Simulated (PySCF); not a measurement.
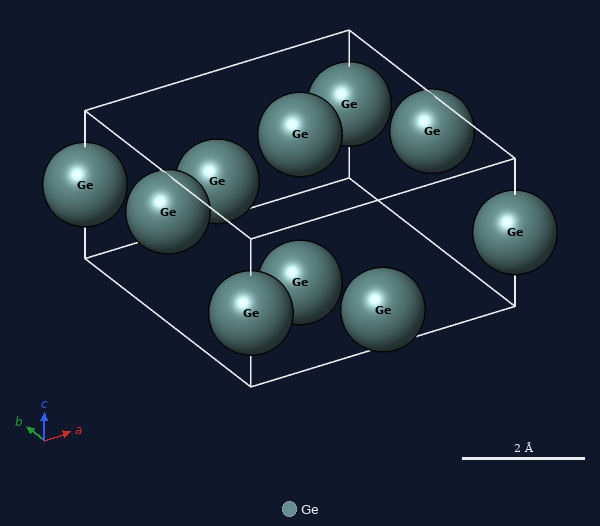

*The structure as given in the input (spheres-only view of the cell 2 times as large as that of the calculation, set on its symmetry axes, seen at an oblique angle).*

Charges calculation of Ge

Ge (I4₁/amd, 2 atoms in the cell), computed with Kohn-Sham DFT of a periodic cell in Gaussian orbitals, r2SCANh, DZVP-MOLOPT-HYB/GTH-HYB (UZH), no spin polarisation (PySCF 2.14.0).

The structure derives from a Materials Project entry.

**Log**
```
Discarded 0 diffused primitive functions, 0 contracted functions

PySCF version 2.14.0

[INPUT] verbose = 4
[INPUT] num. atoms = 2
[INPUT] num. electrons = 8
[INPUT] charge = 0
[INPUT] spin (= nelec alpha-beta = 2S) = 0
[INPUT] symmetry False subgroup None
[INPUT] Mole.unit = angstrom
[INPUT] Symbol           X                Y                Z      unit          X                Y                Z       unit  Magmom
[INPUT]  1 Ge     0.000000000000   0.000000000000   1.397412643200 AA    0.000000000000   0.000000000000   2.640727178653 Bohr   0.0
[INPUT]  2 Ge     2.574489719000   0.000000000000   0.698706321600 AA    4.865080479418   0.000000000000   1.320363589326 Bohr   0.0

nuclear repulsion = -9.14623955549805
number of shells = 6
number of NR pGTOs = 72
number of NR cGTOs = 26
basis = DZVP-MOLOPT-HYB-GTH-q4
ecp = {}
lattice vectors  a1 [-4.865080479, 4.865080479, 2.640727179]
                 a2 [4.865080479, -4.865080479, 2.640727179]
                 a3 [4.865080479, 4.865080479, -2.640727179]
dimension = 3
low_dim_ft_type = None
Cell volume = 250.014
exp_to_discard = 0.02
rcut = 26.109429942113195 (nimgs = [6 6 4])
precision = 1e-08
pseudo = GTH-HYB-q4
ke_cutoff = 74
    = [31 31 31] mesh (29791 PWs)

******** <class 'pyscf.pbc.dft.krks.KRKS'> ********
method = KRKS
initial guess = minao
damping factor = 0
level_shift factor = 0
DIIS = <class 'pyscf.scf.diis.CDIIS'>
diis_start_cycle = 1
diis_space = 8
diis_damp = 0
SCF conv_tol = 1e-07
SCF conv_tol_grad = None
SCF max_cycles = 60
direct_scf = True
direct_scf_tol = 1e-13

******** PBC SCF flags ********
N kpts = 8
Exchange divergence treatment (exxdiv) = ewald
    madelung (= occupied orbital energy shift) = 0.22019393720052913
    Total energy shift due to Ewald probe charge = -1/2 * Nelec*madelung = -0.880775748802
DF object = <pyscf.pbc.df.df.GDF object>
XC functionals = HYB_MGGA_XC_R2SCANH
small_rho_cutoff = 0
Uniform grid, mesh = [31 31 31]
Set gradient conv threshold to 0.000316228

******** <class 'pyscf.pbc.df.rsdf_builder._RSNucBuilder'> ********
mesh = [11 11 11] (1331 PWs)
ke_cutoff = 9.086116536239356
omega = 0.38289423016458296
exclude_d_aux = False
exclude_dd_block = True
j2c_eig_always = False
has_long_range = True
nelec by numeric integration = 7.999999999999849
init E= -7.47844299901381
  HOMO = 0.248951652839  LUMO = 0.327225563727  gap/eV = 2.12994
nelec by numeric integration = 8.00000000000016
cycle= 1 E= -7.85829836141286  delta_E= -0.38  |g|= 0.0683  |ddm|= 7.62
  HOMO = 0.224276490584  LUMO = 0.321549733416  gap/eV = 2.64694
nelec by numeric integration = 8.00000000000016
cycle= 2 E= -7.85851398136938  delta_E= -0.000216  |g|= 0.00325  |ddm|= 0.287
  HOMO = 0.224484939739  LUMO = 0.321661772475  gap/eV = 2.64432
nelec by numeric integration = 8.00000000000016
cycle= 3 E= -7.85851462154772  delta_E= -6.4e-07  |g|= 0.000178  |ddm|= 0.016
  HOMO = 0.224469276063  LUMO = 0.321651969579  gap/eV = 2.64448
nelec by numeric integration = 8.00000000000016
cycle= 4 E= -7.8585146238084  delta_E= -2.26e-09  |g|= 5.84e-06  |ddm|= 0.000867
  HOMO = 0.224469215793  LUMO = 0.32165171483  gap/eV = 2.64447
nelec by numeric integration = 8.000000000000162
Extra cycle  E= -7.85851462381356  delta_E= -5.16e-12  |g|= 1.6e-06  |ddm|= 6.3e-05
converged SCF energy = -7.85851462381356
levels (eV)
k  0.0000  0.0000  0.0000   -6.673 3.446 5.113 5.113 13.426 16.555 16.555 17.119 17.416
k  0.0000 -0.0000  0.5000   -3.723 -3.723 8.753 8.753 10.396 10.396 16.733 16.734 21.415
k  0.0000  0.5000 -0.0000   -1.055 0.762 4.912 5.485 6.108 10.989 12.125 14.252 19.548
k  0.0000  0.5000  0.5000   -1.055 0.762 4.912 5.485 6.108 10.989 12.125 14.252 19.548
k  0.5000  0.0000 -0.0000   -1.055 0.762 4.912 5.485 6.108 10.989 12.125 14.252 19.548
k  0.5000 -0.0000  0.5000   -1.055 0.762 4.912 5.485 6.108 10.989 12.125 14.252 19.548
k  0.5000  0.5000 -0.0000   -3.723 -3.723 8.753 8.753 10.396 10.396 16.733 16.734 21.415
k  0.5000  0.5000  0.5000   -1.880 -1.879 1.317 1.317 15.049 15.049 20.206 20.206 24.886
Mulliken charges [ 8.e-05 -8.e-05]
 ** Mulliken pop on meta-lowdin orthogonal AOs **
 ** Mulliken pop  **
pop of  0 Ge 4s           1.78141
pop of  0 Ge 5s           0.00190
pop of  0 Ge 4px          0.64430
pop of  0 Ge 4py          0.64430
pop of  0 Ge 4pz          0.86203
pop of  0 Ge 5px          0.01053
pop of  0 Ge 5py          0.01053
pop of  0 Ge 5pz          0.01640
pop of  0 Ge 4dxy         0.00152
pop of  0 Ge 4dyz         0.00877
pop of  0 Ge 4dz^2        0.00387
pop of  0 Ge 4dxz         0.00877
pop of  0 Ge 4dx2-y2      0.00569
pop of  1 Ge 4s           1.78142
pop of  1 Ge 5s           0.00190
pop of  1 Ge 4px          0.64429
pop of  1 Ge 4py          0.64429
pop of  1 Ge 4pz          0.86202
pop of  1 Ge 5px          0.01053
pop of  1 Ge 5py          0.01053
pop of  1 Ge 5pz          0.01640
pop of  1 Ge 4dxy         0.00152
pop of  1 Ge 4dyz         0.00877
pop of  1 Ge 4dz^2        0.00387
pop of  1 Ge 4dxz         0.00877
pop of  1 Ge 4dx2-y2      0.00568
 ** Mulliken atomic charges  **
charge of    0Ge =     -0.00001
charge of    1Ge =      0.00001
```

This output came from the following input.

**Input**
```python
import json
import numpy as np
from pyscf.pbc import gto, scf, dft, df
from pyscf.pbc.tools import pyscf_ase
from ase.io import read

atoms = read('Ge.xyz')
cell = pyscf_ase.cell_from_ase(atoms)
cell.basis = 'DZVP-MOLOPT-HYB-GTH-q4'
cell.pseudo = 'GTH-HYB-q4'
cell.ke_cutoff = 74  # hartree
cell.exp_to_discard = 0.02
cell.precision = 1e-08
cell.max_memory = 5040  # MB
cell.verbose = 4
cell.build()

res = {}
kpts = cell.make_kpts([2, 2, 2])
mf = dft.KRKS(cell, kpts, xc='HYB_MGGA_XC_R2SCANH', exxdiv='ewald')
mf = mf.density_fit()
mf.with_df._cderi = 'cderi.h5'  # three-centre integrals saved by an earlier run on this cell, basis and mesh
mf.grids = dft.gen_grid.UniformGrids(cell)
mf.conv_tol = 1e-07
mf.max_cycle = 60

mf.kernel()
res.update(converged=bool(mf.converged), e_tot=mf.e_tot, nelec=cell.nelectron, nao=cell.nao, mesh=list(map(int, cell.mesh)), a=cell.lattice_vectors().tolist(), coords=cell.atom_coords().tolist(),
           mo_energy=[np.real(x).tolist() for x in mf.mo_energy], mo_occ=[np.real(x).tolist() for x in mf.mo_occ])
res.update(kpts=cell.get_scaled_kpts(kpts).tolist())
res['parts'] = {k: float(np.real(v)) for k, v in mf.scf_summary.items() if np.isscalar(v)}
json.dump(res, open('results.json', 'w'))
if not mf.converged:
    raise SystemExit('SCF not converged')

print('levels (eV)')
for i, kp in enumerate(res['kpts'][:40]):
    print('k %7.4f %7.4f %7.4f  ' % tuple(kp), ' '.join('%.3f' % (x * 27.211386) for x in res['mo_energy'][i][:9]))

# Mulliken populations
dm, s = np.asarray(mf.make_rdm1()), np.asarray(mf.get_ovlp())
sites = cell.aoslice_by_atom()[:, 2:]
tot = np.einsum('kij,kji->i', dm, s).real / len(kpts)
res['mulliken'] = [cell.atom_charge(i) - tot[a0:a1].sum() for i, (a0, a1) in enumerate(sites)]
print('Mulliken charges', np.round(res['mulliken'], 5))
res['meta_lowdin'] = mf.mulliken_meta()[1].tolist()
res['done'] = True
json.dump(res, open('results.json', 'w'))
```

**File Ge.xyz**
```
2
Lattice="-2.5744897190 2.5744897190 1.3974126432 2.5744897190 -2.5744897190 1.3974126432 2.5744897190 2.5744897190 -1.3974126432" Properties=species:S:1:pos:R:3 pbc="T T T"
Ge     0.0000000000      0.0000000000      1.3974126432
Ge     2.5744897190      0.0000000000      0.6987063216
```

Launch command:
```bash
OMP_NUM_THREADS=4 python -u run.py > log
```

**Key numbers**

- outcome: converged
- space group (tolerance 0.01 Å): I4₁/amd (141)
- electrons treated: 8
- free energy: −213.8411 eV
- total energy: −213.8411 eV
- Fermi energy: 6.108 eV
- gap on the k-point mesh: none (metallic)
- hardware: 4 threads of Intel Xeon @ 2.50GHz (Skylake/Cascade Lake), 189 GiB of memory available, shared host
- wall time: 26 s (CPU time 85 s)
- peak memory: 0.58 GiB

The settings depart from the standard set-up of this series, which can bear on the numbers. Points of doubt noted for this run: coarse mesh; metal without smearing.
